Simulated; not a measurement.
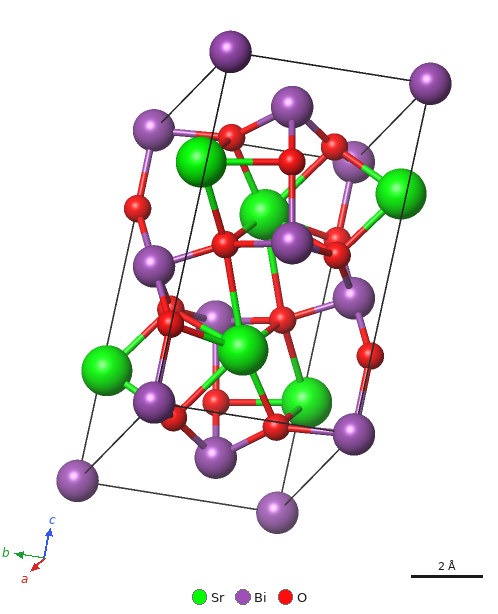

Ball-and-stick drawing of the structure, looking from a general direction. The wireframe shows the conventional unit cell.

The cell is given by a = 5.948 Å, b = 6.128 Å, c = 10.362 Å, α = 90.00°, β = 124.94°, γ = 90.00°.

The composition is SrBiO$_{3}$.

Determine the space group.

P2_1/c (No. 14).

What is the topology of the bonding, in broad terms?

The bonds build a three-dimensional framework.

The structure was taken from a structure listed in the Materials Project. Earlier steps of the study, as a rule a relaxation of our own, may have changed the cell and positions, so they can lie some per cent off the listed ones. A calculation with the program used it as input.

The r2SCAN single point behind this (20 atoms in its input) took 16 s of wall time on one NVIDIA H100 GPU, with 2 threads of AMD EPYC 7R13 (Zen 3). The host was shared with other jobs. The program was a development build.
